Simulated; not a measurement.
## Electronic structure of Mn$_{3}$Al in real space

```cif
data_structure
_symmetry_space_group_name_H-M 'P 1'
_symmetry_Int_Tables_number 1
_cell_length_a 4.0188
_cell_length_b 4.0188
_cell_length_c 4.0188
_cell_angle_alpha 60.000
_cell_angle_beta 60.000
_cell_angle_gamma 60.000
_cell_volume 45.90
loop_
_atom_site_label
_atom_site_type_symbol
_atom_site_fract_x
_atom_site_fract_y
_atom_site_fract_z
_atom_site_occupancy
Mn1 Mn 0.74921 0.74258 0.75826 1
Mn2 Mn 0.24576 0.25281 0.24888 1
Mn3 Mn 0.00507 0.00318 0.99282 1
Al1 Al 0.49996 0.50142 0.50003 1
```

Space group P1; a structure from a database of computed crystals, not necessarily the ambient phase; changed on purpose from its base cell (all atoms moved at random, sigma 0.02 A a component); not relaxed (largest force 0.4 eV/Å); spin-polarised.

Level of theory: DFT PBEsol, scalar-relativistic, plane waves, PAW.

The density is the valence pseudo-density of a PAW calculation; it isn't the true density close to the nuclei.

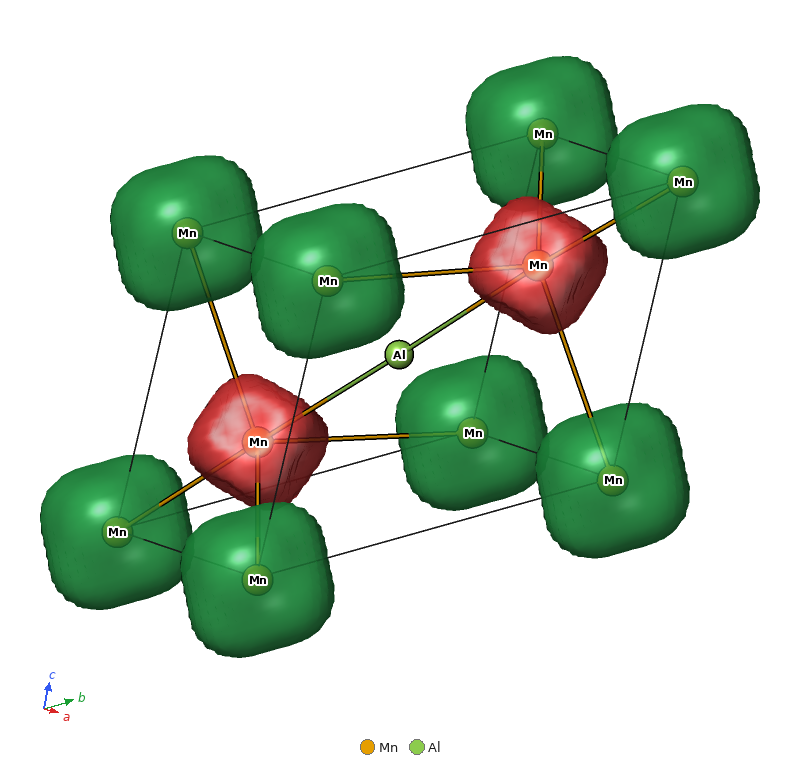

Figure 1. Isosurfaces of the magnetisation density (up minus down) at +0.2 (green) and −0.2 e/Å³ (red), seen slightly off an axis. Sticks mark near contacts.

**Which atoms carry the moments, and with what signs?**

The spin density sits on Mn: +2.2 μB and −1.1 μB (×2) in one cell of 4 atoms: ferrimagnetic (opposed moments on unlike sites) in this solution. The cell of the calculation (4 atoms) carries 0.0 μB of net spin moment.

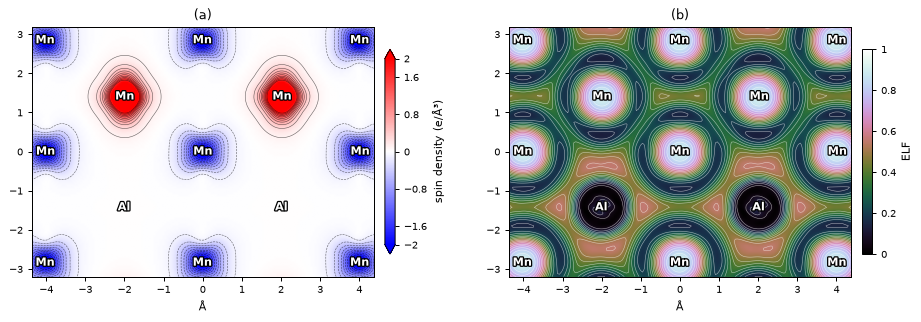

Figure 2. (a) magnetisation density (up minus down); (b) electron localisation function on the (011̄) plane of the conventional cell.

**What does the map show?**

- Atoms in the plane: Mn and Al.
- Mn–Mn (2.44 Å): the ELF is about 0.30 at the midpoint.
- Mn–Mn (2.49 Å): the ELF is about 0.30 at the midpoint.
- The features right at Mn lie inside the PAW spheres, where the map follows smoothed inner orbitals and isn't to be read closely.

**Metal or insulator at this level of theory?**

It has no gap at the Fermi level at this level of theory.

Timing: the PBEsol single point behind this (4 atoms in its input) took 2.7 min on 2 threads of Arm Neoverse V2, with a peak memory of 1.4 GiB. Command: `dft run input.yaml --threads 2 --pin off --max-ram 5120MiB --backend cpu --events-out ev --progress --plain --runs-dir out`. The host was shared, so the time is rough. The program was a development build.
